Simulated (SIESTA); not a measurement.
System: C (space group P6_3/mmc).

Calculation (SIESTA 5.4.2): DFT in numerical atomic orbitals with pseudopotentials, no spin polarisation; energies at scaled volumes of the given cell, shape and fractions fixed, counted from the fit's minimum, third-order Birch-Murnaghan fit. All runs: no spin polarisation.

- k mesh: 12×12×7
- occupations: Fermi–Dirac
- smearing width: 0.05 eV
- potentials: PseudoDojo 0.4 standard, converted to PSML, two zetas on semicore shells

What does the calculation give for the energy against volume, with one curve for each functional? The cases: PBEsol; PBE.

The fitted equilibrium volumes, smallest first, are PBEsol 5.755, PBE 5.824 Å³/atom. The fitted bulk moduli, smallest first, are PBE 424.8, PBEsol 439.7 GPa.

PBEsol:
```csv
volume (Å³/atom),energy (meV/atom)
5.3318,47.61
5.4452,24.78
5.5587,9.67
5.6721,1.67
5.7856,0.22
5.8990,4.77
6.0124,14.82
```

PBE:
```csv
volume (Å³/atom),energy (meV/atom)
5.3318,62.40
5.4452,35.87
5.5587,17.08
5.6721,5.42
5.7856,0.33
5.8990,1.27
6.0124,7.74
```

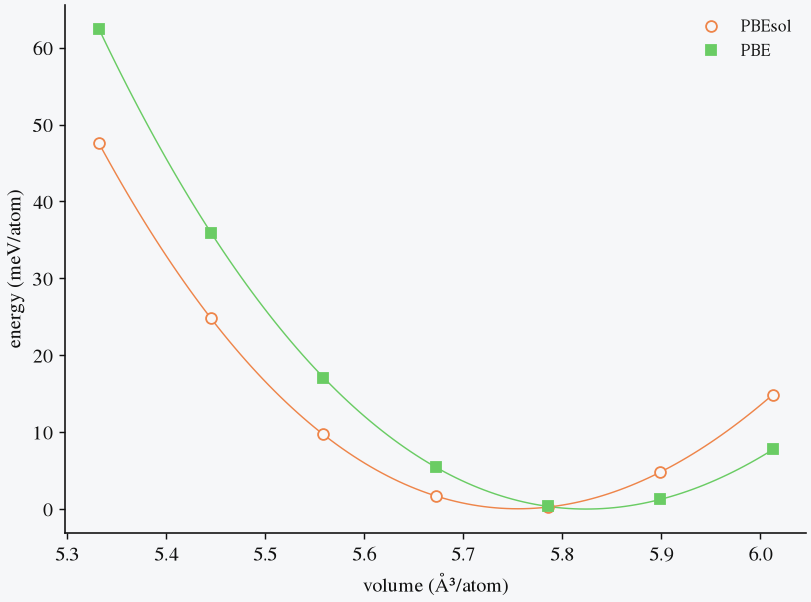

Note: mulliken charges mean little with such far-reaching orbitals; the atomic fractions, and in a volume scan the shape, are frozen while scaling, which makes layered, chain and framework solids too stiff.

Wall times with 4 atoms in the input: PBEsol single point (7 runs), 54 to 63 s each; PBE single point (7 runs), 83 s to 2.3 min each; PBEsol equation of state, 6.8 min; PBE equation of state, 12 min. They ran on one thread of Arm Neoverse V2 or Intel Xeon at 2.7 GHz. Each time covers all that its run computed. The hosts were shared, so the times are rough.
